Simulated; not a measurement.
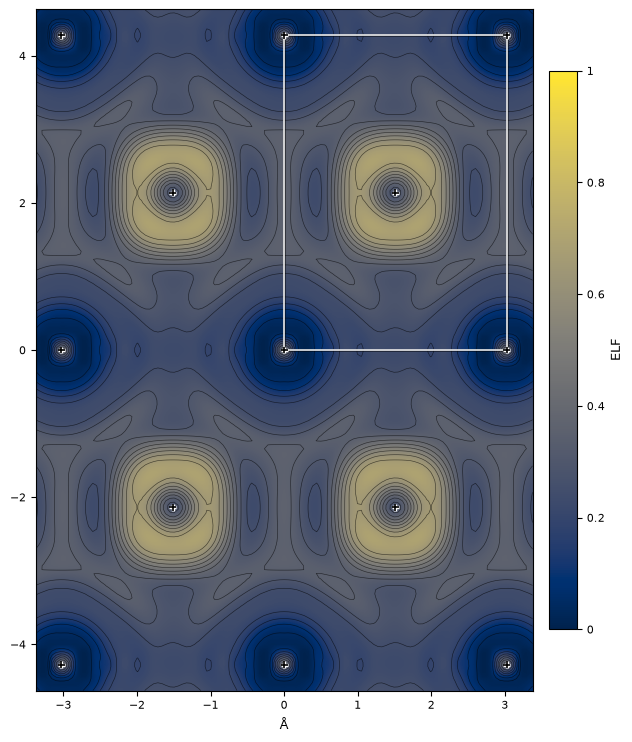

The ELF on a plane through atoms (crosses mark nuclei in the plane).

The calculation used an electronic-structure code, DFT r2SCAN, scalar-relativistic, plane waves, PAW.

Candidates:
A. GaIr, a = 3.03 Å, b = 3.03 Å, c = 3.03 Å, α = 90.00°, β = 90.00°, γ = 90.00°. Space group Pm-3m; computed without spin polarisation.
B. InCu$_{2}$, a = 4.41 Å, b = 4.41 Å, c = 5.29 Å, α = 90.00°, β = 90.00°, γ = 120.00°. Space group P6₃/mmc; computed without spin polarisation.
C. KCoF$_{3}$, a = 4.04 Å, b = 4.04 Å, c = 4.04 Å, α = 90.00°, β = 90.00°, γ = 90.00°. Space group Pm-3m; the program warned that a lower state may break the symmetry; spin-polarised.

Q: Which system is this?

A: Candidate A: GaIr on the (011̄) plane of the conventional cell, which holds Ga and Ir. Ga–Ir (2.62 Å): the ELF is about 0.35 at the midpoint.

Time and hardware: 3 timed runs behind this (inputs of 2 to 6 atoms) needed 44 s to 7.6 min of wall time each, on one thread of various Arm Neoverse and Intel Xeon processors. The hosts were shared with other jobs. The program was a development build.
